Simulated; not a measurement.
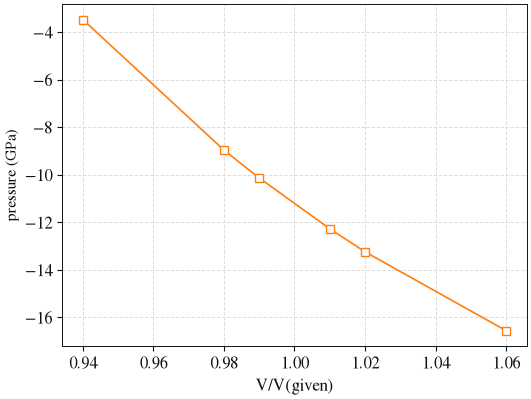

The picture above shows the pressure against V/V(given) for BiF₃, space group Fm-3m (No. 225).

Structure:
```yaml
crystal:
  lattice:
    - [0.00000, 2.89270, 2.89270]
    - [2.89270, 0.00000, 2.89270]
    - [2.89270, 2.89270, 0.00000]
  atoms:
    - { symbol: Bi, position: [0.00000, 0.00000, 0.00000] }
    - { symbol: F, position: [0.50000, 0.50000, 0.50000] }
    - { symbol: F, position: [0.25000, 0.25000, 0.25000] }
    - { symbol: F, position: [0.75000, 0.75000, 0.75000] }
```

Calculation: periodic Kohn-Sham DFT of a crystal at fixed atoms, scaled to the stated factor times the given cell; pressure positive in compression. Level: LDA, no spin-orbit coupling.

- method: all-electron PAW
- relativity: scalar
- k mesh: 8×8×8
- occupations: Fermi–Dirac
- smearing width: 0.01 eV
- nucleus: Gaussian

V(given) is 12.10 Å³/atom.

**Read off the course of the pressure.**

It falls from −3.5 GPa at V/V(given) 0.94 to −16.6 GPa at 1.06.

Keep in mind: no spin-orbit coupling on heavy atoms; the volumes run don't bracket the minimum of the energy, so any equilibrium value is extrapolated.

Cost: 6 timed runs behind this (inputs of 4 atoms) needed 7.4 to 11 s of wall time each (median 9.5 s), on one thread of Arm Neoverse V1 or Arm Neoverse V2. Launch command: `dft run input.yaml --threads 1 --pin off --max-ram 4096MiB --backend cpu --events-out ev --progress --plain --runs-dir out`. The hosts were shared, so the times are rough. The program was a development build.
